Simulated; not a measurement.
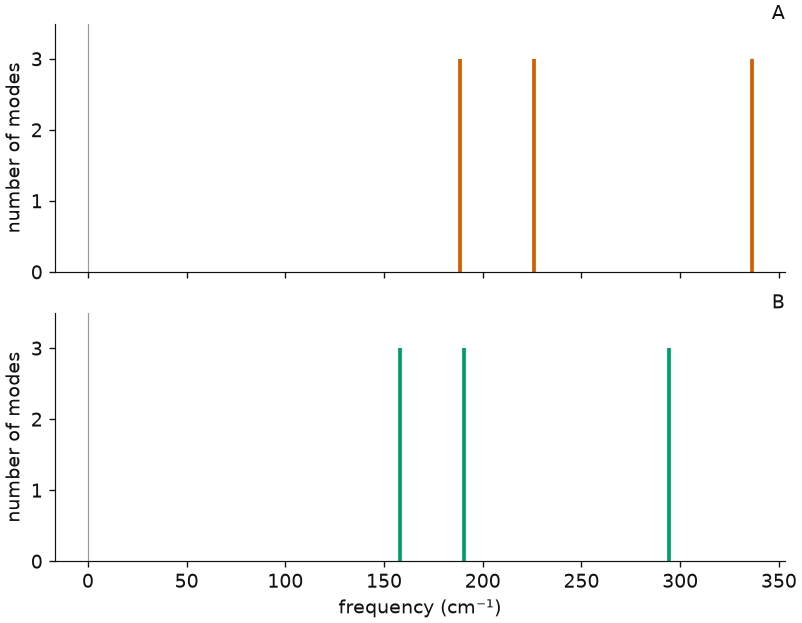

The figure compares two calculations of the zone-centre optical phonon frequencies (the three acoustic modes are left out). The first is for AlCu₃, space group Fm-3m (No. 225).

The given structure:
```cif
data_structure
_symmetry_space_group_name_H-M 'P 1'
_symmetry_Int_Tables_number 1
_cell_length_a 4.0572
_cell_length_b 4.0572
_cell_length_c 4.0572
_cell_angle_alpha 60.000
_cell_angle_beta 60.000
_cell_angle_gamma 60.000
_cell_volume 47.22
loop_
_atom_site_label
_atom_site_type_symbol
_atom_site_fract_x
_atom_site_fract_y
_atom_site_fract_z
_atom_site_occupancy
Al1 Al 0.00000 0.00000 0.00000 1
Cu1 Cu 0.50000 0.50000 0.50000 1
Cu2 Cu 0.25000 0.25000 0.25000 1
Cu3 Cu 0.75000 0.75000 0.75000 1
```

Method: harmonic phonon frequencies at the zone centre with atoms at rest in the given cell, without the long-range term of polar modes, the three translations left out, imaginary frequencies are negative; plane waves with PAW datasets, Γ-centred k mesh. Level: LDA, no spin polarisation.

wave cutoff 420 eV; k mesh 12×12×12; occupations Fermi–Dirac; smearing width 0.15 eV; volume relative to the relaxed cell 1.02; phonon method linear response.

In the second, the cell is compressed by 7.0 % in volume, to 10.98 Å³/atom. The second calculation uses k mesh 14×14×14.

Q: Which of A and B is the second calculation, and what did the change do?

A: A. The highest mode rises from 294.3 to 336.2 cm⁻¹ (+14 %) and the lowest optical mode rises from 158.0 to 188.3 cm⁻¹ (+19 %). The shift of the highest mode amounts to a Grüneisen parameter of 1.83.

For both, limits of the calculation: metal sensitive to the k mesh.

Timing: of two timed runs behind this (LDA phonon), the shorter took 85 s of wall time and the longer 2.6 min, on one thread of Intel Xeon Platinum 8488C (Sapphire Rapids). Launch command: `dft run input.yaml --threads 1 --pin off --max-ram 3072MiB --backend cpu --events-out ev --progress --plain --runs-dir out`. The hosts were shared, so the times are rough. The program was a development build.
